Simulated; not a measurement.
System: TaRu, space group Pm-3m (No. 221).

The given structure:
```
CELL_PARAMETERS angstrom
3.13981 0.00000 0.00000
0.00000 3.13981 0.00000
0.00000 0.00000 3.13981
ATOMIC_POSITIONS crystal
Ta 0.50000 0.50000 0.50000
Ru 0.00000 0.00000 0.00000
```

Method: one atom of a crystal moved over a plane, all else fixed, by plane-wave density functional theory with PAW datasets, free energies less that of the undisturbed cell. Level: PBEsol, no spin polarisation.

```csv
setting,value
wave cutoff,420 eV
k mesh,20×20×20
occupations,Gaussian
smearing width,0.15 eV
k shift,"(0, 0, 0) (mesh steps)"
start,relaxed
moved atom,1
direction 1,"(0.7071, 0.7071, 0) (Cartesian unit vector)"
direction 2,"(0, 0, 1) (Cartesian unit vector)"
```

Predict the map of the energy change over displacement d2 and displacement d1. The grid: displacement d2 −0.3, −0.15, 0, 0.15, 0.3 Å; displacement d1 −0.3, −0.15, 0, 0.15, 0.3 Å.

At the origin the energy is lower than all eight neighbouring grid points, so a minimum lies at or close to the given structure. The energy change is least, 0.0000 eV/cell, at displacement d2 of 0 Å and displacement d1 of 0 Å, and largest, 0.6384 eV/cell, at displacement d2 of −0.3 Å and displacement d1 of −0.3 Å (and at equivalent points).

Energy change (eV/cell); rows displacement d1 (Å), columns displacement d2 (Å):
```csv
,-0.3,-0.15,0,0.15,0.3
-0.3,0.6384,0.3572,0.2722,0.3572,0.6384
-0.15,0.3420,0.1227,0.0579,0.1227,0.3420
0,0.2506,0.0572,0.0000,0.0572,0.2506
0.15,0.3420,0.1227,0.0579,0.1227,0.3420
0.3,0.6384,0.3572,0.2722,0.3572,0.6384
```

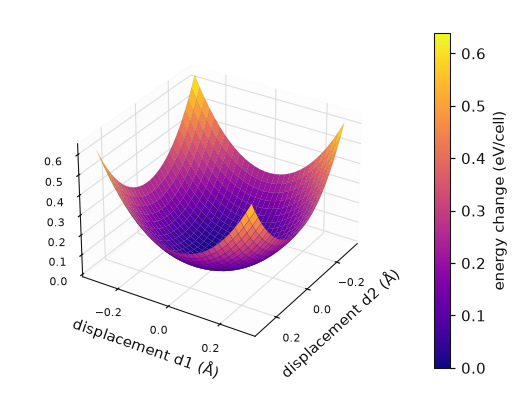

Timing: 9 of the runs behind this (PBEsol single point; inputs of 2 atoms) took 6.8 to 40 s of wall time each (median 32 s), on 1 to 2 threads of AMD EPYC 7R43 (Zen 3) or Intel Xeon Platinum 8488C (Sapphire Rapids). Launch command of the longest: `dft run input.yaml --threads 2 --pin off --max-ram 5120MiB --backend cpu --events-out ev --progress --plain --runs-dir out`. The hosts were shared with other jobs. The program was a development build.
